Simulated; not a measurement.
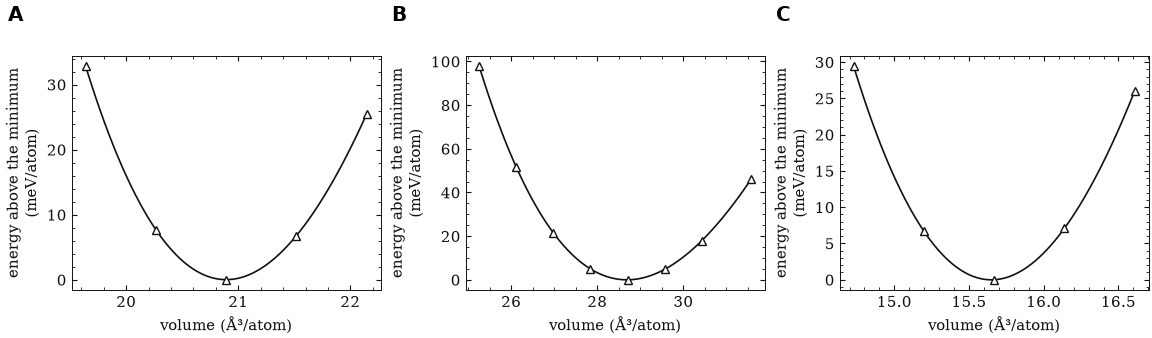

Each panel shows the energy above the minimum against volume for one of these solids: BiAu₂, Fd-3m (No. 227); HfV₂, Fd-3m (No. 227); Sb, Pm-3m (No. 221).

Computed with an electronic-structure code: third-order Birch-Murnaghan fit to density functional energies at scaled volumes of the given relaxed cell, shape and atoms relaxed at each volume; energies count from the fitted minimum; plane waves with PAW datasets, Γ-centred k mesh. Level: PBEsol, no spin polarisation.

Question: Match the panels to the solids.

Answer: A is BiAu₂ (energy above the minimum from 0.0 meV/atom to 32.8 meV/atom, V0 20.89 Å³/atom, B0 123 GPa); B is Sb (energy above the minimum from 0.0 meV/atom to 97.7 meV/atom, V0 28.69 Å³/atom, B0 60.6 GPa); C is HfV₂ (energy above the minimum from 0.0 meV/atom to 29.4 meV/atom, V0 15.65 Å³/atom, B0 157 GPa).

For HfV₂, limits of the calculation: no spin polarisation, a magnetic state may lie lower.

Wall-clock times, where recorded: PBEsol single point (15 runs), 6.2 to 12 s each; PBEsol cell relaxation (3 runs), 3.8 to 50 s each. They ran on 1 to 2 threads of various Arm Neoverse and Intel Xeon processors. This isn't a like-for-like benchmark. The hosts were shared, so the times are rough. The program was a development build.
